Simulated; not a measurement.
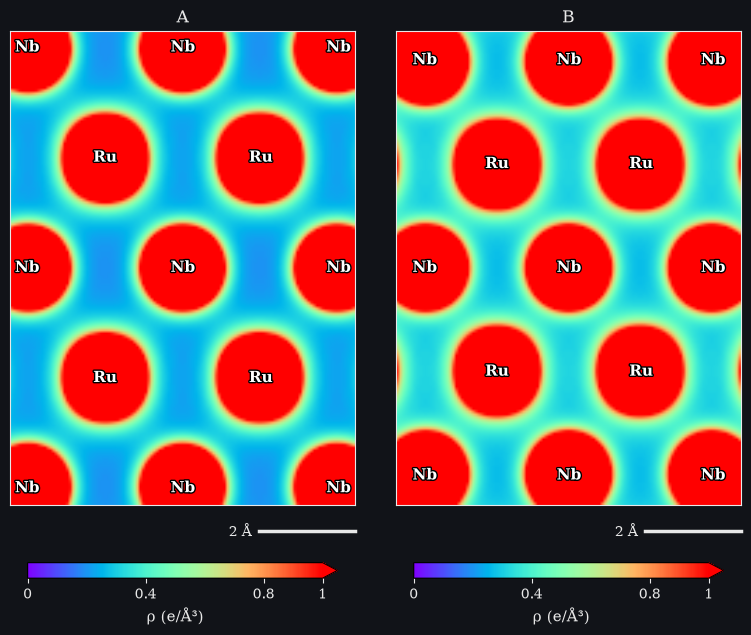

NbRu. The valence charge density (pseudo) of two cells that differ in size and shape, on the (101̄) plane of each (indices in the axes of the calculation cell), at one length scale and on one colour scale: A has 17.0 Å³ an atom and B 14.0.

Computed without spin polarisation.

Level of theory: DFT r2SCAN, scalar-relativistic, plane waves, PAW.

Core electrons are frozen (PAW), and the valence fields are smoothed inside the atomic spheres.

Question: What changes from the larger cell to the smaller?

Answer: From the larger cell to the smaller, the shortest Nb–Ru contact goes from 2.81 to 2.63 Å, and the density at its midpoint from 0.31 to 0.41 e/Å³; the pressure goes from −16 to 38 GPa.

Of two timed runs behind this (r2SCAN single point; inputs of 2 atoms), the shorter took 22 s of wall time and the longer 27 s, on one thread of virtual AMD Turin (Zen 5). The hosts were shared, and the program was a development build.
